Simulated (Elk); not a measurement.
Here is a crystal structure:

```xyz
2
Lattice="2.9789 0.0000 0.0000 -1.4894 2.5798 0.0000 0.0000 0.0000 5.6177" Properties=species:S:1:pos:R:3 pbc="T T T"
Cd    0.0000    1.7199    1.4044
Cd    1.4894    0.8599    4.2132
```

Give a crystallographic description of this input.

Answer. The element is cadmium. It takes space group P6_3/mmc (No. 194) on a primitive hexagonal lattice. It adopts the structure known as hexagonal close-packed (Mg type). The cell holds two atoms.

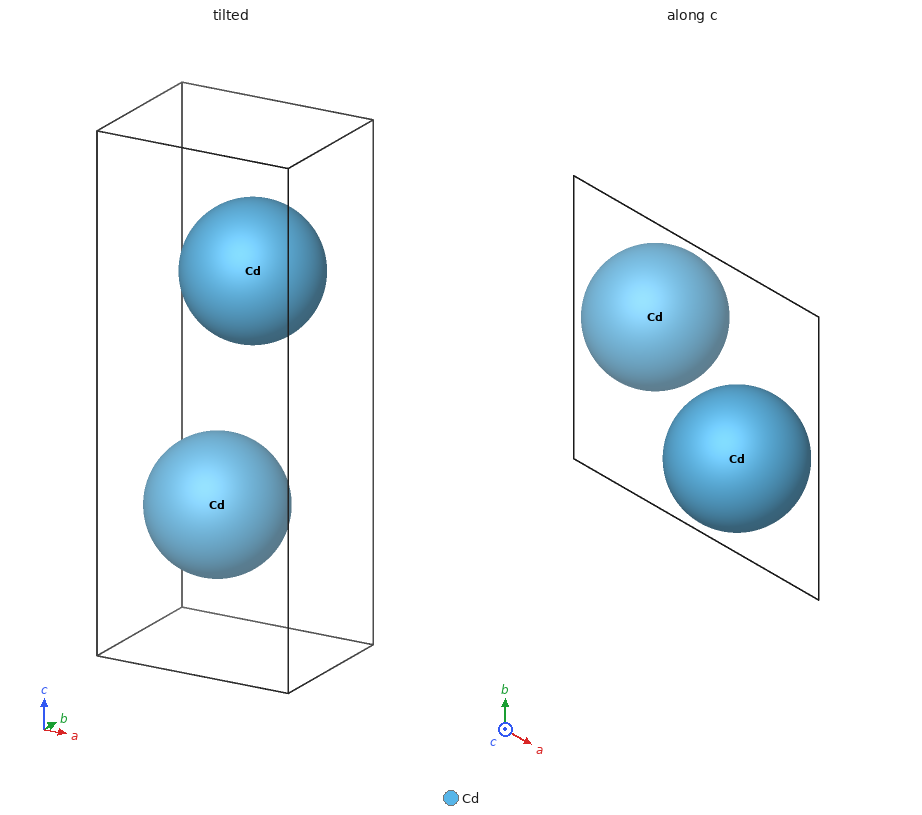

The crystal in a spheres-only representation, seen slightly off an axis and along the c axis. The conventional unit cell is outlined; an atom on or near a face, edge or corner is repeated at each equivalent position. Colours: cadmium blue.

Provenance: a structure as deposited in the Crystallography Open Database. Earlier steps of the study may have refined or changed the cell and positions. An electronic-structure calculation with Elk was run on it.

Time and hardware: the Elk run behind this (2 atoms in its input) took 62 s of wall time on one thread (processor not recorded).
